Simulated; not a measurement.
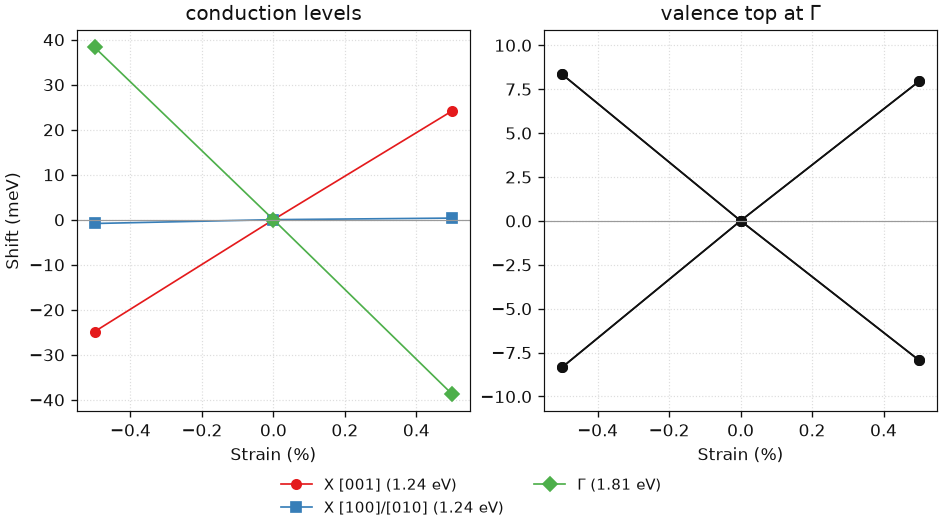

Shifts of the lowest conduction level at the points named, against the centre of the valence top at Γ (unstrained energies in the legend), and the splitting of that top about its centre. Directions are on the cubic axes.

System: zincblende AlAs, space group F-43m, 2 atoms in the primitive cell, in a cell relaxed beforehand; cubic a = 5.675 Å. Here the cell is stretched along z by ±0.5 %, with x and y held, and the atoms are carried along without relaxing. Method: PBEsol, built-in PAW set, spin-orbit coupling, no magnetisation, 8×8×8 k mesh, 420 eV cutoff, fixed occupations.

How fast does each conduction level move?

Answer. For each 1 % of strain: +49 meV at X [001], +1 meV at X [100]/[010] and −77 meV at Γ.

What shear deformation potential follows for the X valleys?

Answer. For the X valleys E[001] − E[100] = Ξu (εzz − εxx), and the splitting is +48 meV for 1 %, so Ξu = 4.8 eV.

How does the valence top split?

Answer. The fourfold valence top splits at 33 meV for each 1 % of strain, into two pairs, which gives |b| = 1.63 eV from a splitting of 2|b| (εzz − εxx).

The PAW data sets were made with another functional. LDA, GGA and most meta-GGA functionals understate gaps.

Cost: 3 timed runs behind this (inputs of 2 atoms) took 3.2 to 6.2 s of wall time each, on one thread of AMD EPYC 9R45 (Zen 5). Launch command: `dft run input.yaml --threads 1 --pin off --max-ram 3072MiB --backend cpu --events-out ev --progress --plain --runs-dir out`. The hosts were shared, so the times are rough. The program was a development build.
